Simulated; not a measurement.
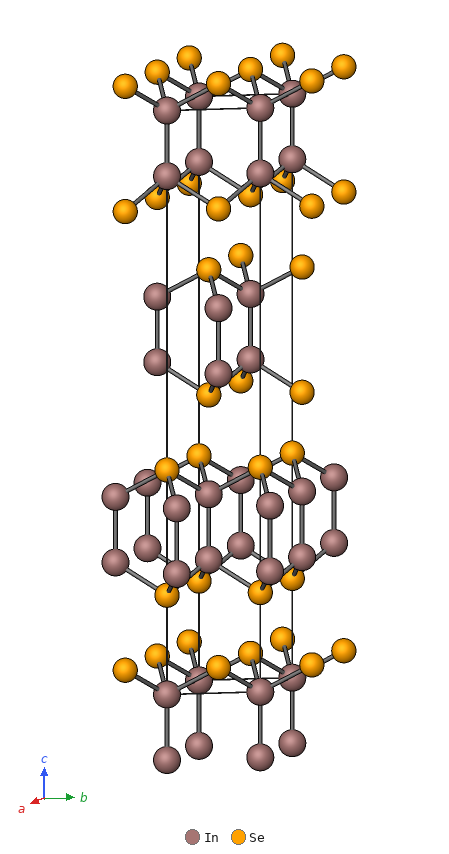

The image is a ball-and-stick drawing of a crystal, viewed slightly off an axis. Thin lines show the conventional unit cell, with boundary atoms drawn in all their periodic places. Every bond is drawn to its end, so some atoms lie outside the box.

InSe, space group R3m (No. 160), a = 4.000 Å, b = 4.000 Å, c = 24.950 Å, α = 90.00°, β = 90.00°, γ = 120.00°. The model was built from an entry, possibly a prediction, of the Crystallography Open Database. Earlier steps of the study may have refined or changed the cell and positions. It went into a calculation with the program.

This one geometry was computed with an electronic-structure code (DFT, plane waves, PAW) at three levels of theory: PBEsol, LDA and PBEsol+D3(BJ).

Which level gives the highest pressure at this volume, and what does that say about its equilibrium volume?

Answer. Highest: PBEsol (0.2 GPa), which points to the largest equilibrium volume. Lowest, with the smallest volume: LDA (-1.4 GPa) and PBEsol+D3(BJ) (-1.4 GPa). Levels within 0.5 GPa of each other can't be told apart.

How does the band gap change with the level of theory?

Answer. LDA: a gap of 0.18 eV on the k-mesh; PBEsol+D3(BJ): a gap of 0.30 eV on the k-mesh; PBEsol: a gap of 0.30 eV on the k-mesh.

Collect the results in a table.

Answer.
| level | cutoff (eV) | k-mesh of the run's cell | gap (eV) | pressure (GPa) |
| --- | --- | --- | --- | --- |
| PBEsol | 420 | 12×12×12 | 0.30 | 0.2 |
| LDA | 420 | 12×12×12 | 0.18 | -1.4 |
| PBEsol+D3(BJ) | 420 | 12×12×12 | 0.30 | -1.4 |

Gaps are taken on the k-mesh or band path of each run.

Wall time of the runs with 4 atoms in the input, where recorded: LDA single point, 23 s on 2 threads of Intel Xeon 6975P-C (Granite Rapids); PBEsol+D3(BJ) single point, 75 s on one thread of Intel Xeon Platinum 8488C (Sapphire Rapids). Launch command of the longer: `dft run input.yaml --threads 1 --pin off --max-ram 2560MiB --backend cpu --events-out ev --progress --plain --runs-dir out`. The times give a sense of scale, and aren't a controlled comparison. The hosts were shared with other jobs. The program was a development build.
